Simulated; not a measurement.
## Electronic structure of ZrO2 in real space

```
Zr O
1.0
     5.21311    0.00000    0.00000
     0.00000    5.01532    0.00000
     0.00000    0.00000    5.02977
Zr O
4 8
Direct
  0.53152 0.73224 0.25343
  0.46848 0.26776 0.75343
  0.03152 0.26776 0.25343
  0.96848 0.73224 0.75343
  0.73429 0.46055 0.50037
  0.26571 0.53945 0.00037
  0.23429 0.53945 0.50037
  0.76571 0.46055 0.00037
  0.86798 0.92827 0.39020
  0.13202 0.07173 0.89020
  0.36798 0.07173 0.39020
  0.63202 0.92827 0.89020
```

Space group Pca2₁.

Method: Kohn-Sham DFT of a periodic cell, LDA, built-in PAW.

Core electrons are frozen (PAW), and the valence fields are smoothed inside the atomic spheres.

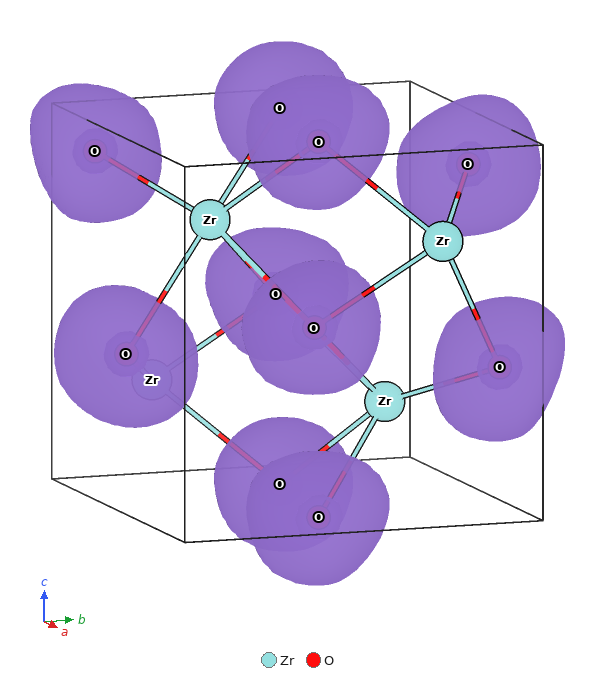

Figure 1. Isosurface of the electron localisation function at 0.6 (purple), seen slightly off an axis. Only the valence region is drawn (cores and ρ < 0.01 e/Å³ removed). Sticks mark near contacts.

> Where are the electrons localised?

At this value the surface marks out eight regions wrapped around O (the valence shell of each), counted in one cell of 12 atoms. Regions shared between cells count once.


Zr–O (2.02 Å): the ELF peaks at about 0.85 in the valence shell of O, 0.6 Å from its nucleus, and drops to about 0.25 between the two atoms (no shared electron pair shows on this line). Zr–O (2.12 Å): the ELF peaks at about 0.85 in the valence shell of O, 0.6 Å from its nucleus, and drops to about 0.20 between the two atoms; no localised pair shows between them.

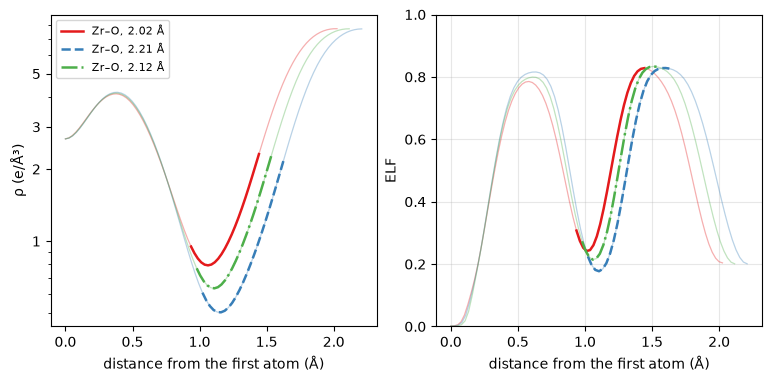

Figure 2. Valence electron density and electron localisation function along straight lines between neighbouring atoms. Thin, pale parts lie inside the atomic spheres.

> What can be read from the curves?

Zr–O (2.02 Å): the density is about 0.82 e/Å³ at the midpoint; the ELF peaks at about 0.85 in the valence shell of O, 0.6 Å from its nucleus, and drops to about 0.25 between the two atoms; no shared electron pair shows on this line.
Zr–O (2.21 Å): the density is about 0.52 e/Å³ at the midpoint; the ELF peaks at about 0.85 in the valence shell of O, 0.6 Å from its nucleus, and drops to about 0.20 between the two atoms: no shared electron pair shows on this line.
Zr–O (2.12 Å): ρ at the midpoint is about 0.65 e/Å³; the ELF peaks at about 0.85 in the valence shell of O, 0.6 Å from its nucleus, and drops to about 0.20 between the two atoms: no shared electron pair shows on this line.

> Does the calculation give a band gap?

It is gapped, with a Kohn–Sham gap of 3.9 eV on the k-point mesh, an upper bound to the gap of this method.

Run time: the LDA cell relaxation behind this (12 atoms in its input) took 90 s (wall time) on 4 threads of Intel Xeon at 2.7 GHz, with a peak memory of 0.63 GiB. Launch command: `dft run input.yaml --threads 4 --pin off --max-ram 11264MiB --backend cpu --events-out ev --progress --plain --runs-dir out`. The host was shared, and the program was a development build.
